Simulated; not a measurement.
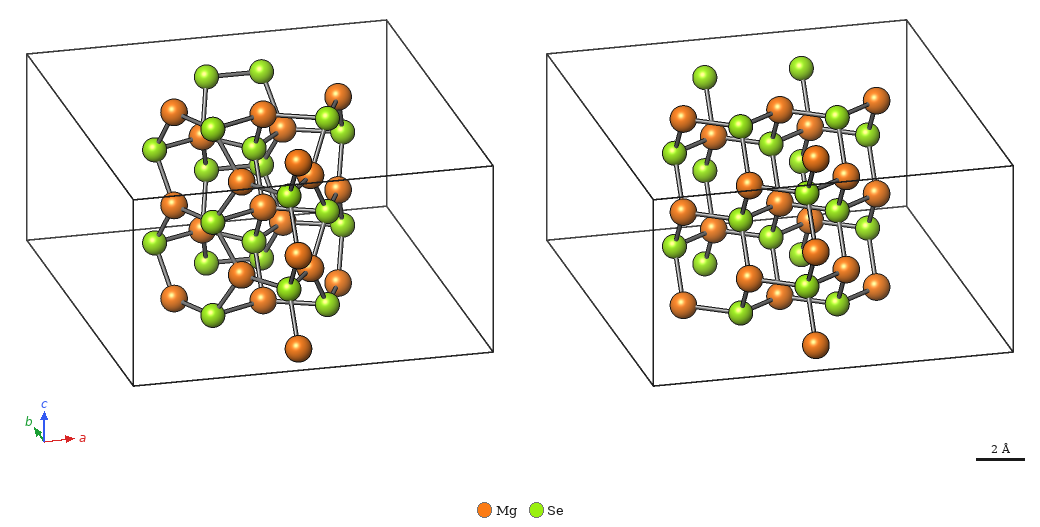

Two geometries of a wire of composition MgSe, drawn at one scale. One is the start of a relaxation, the other its converged end. The picture is a ball-and-stick view of the 2 repeat of the cell, with the vacuum cut short, seen from a free direction.

Level of theory: DFT PBE, scalar-relativistic, plane waves, PAW. (plane-wave cutoff 420 eV; k-point mesh 1 × 1 × 8; occupations gaussian; smearing width 0.05 eV; collinear spin; cell relaxed at fixed a, b, alpha, beta, gamma; force threshold 0.02 eV/Å; at most 45 steps)

Q: Which one is relaxed?

A: The left one is the relaxed one. Case: wire along [1 1 0], 16 atoms a period. The largest moves relative to the layer's centre, 0.92 Å, are those of Se atoms. By element the largest moves are Se 0.92 Å, Mg 0.91 Å. Along the periodic axis the drawn cell goes c 8.478 → 8.473 Å (−0.1 %). Some distances before and after: Se–Se 4.239 → 2.418 Å, Mg–Se 2.596 → 2.770 Å, Mg–Se 2.596 → 2.512 Å, Mg–Se 2.596 → 2.649 Å. New near contacts form: Se–Se (4.24 → 2.42 Å). Among the angles between lasting bonds that change: Mg–Se–Mg 109.5° → 70.3°, Mg–Se–Mg 109.5° → 78.8°, Mg–Se–Mg 109.5° → 85.1°. Over 12 accepted moves (15 points after the start) the energy falls by 2.942 eV per cell of the calculation. The largest force component goes from 1.5 to 0.016 eV/Å. The line search rejected the trial steps at points 9, 12 of the run, counted from 0. At 1 point the geometry stayed and the basis and grid were re-selected for the new cell (energy shift of less than 0.05 meV per cell of the calculation at most each time). The program noted that the starting moments weren't kept. The run took 17 min on 4 threads of Intel(R) Xeon(R) Platinum 8488C (Sapphire Rapids), on a shared host, peak memory 4.2 GiB.
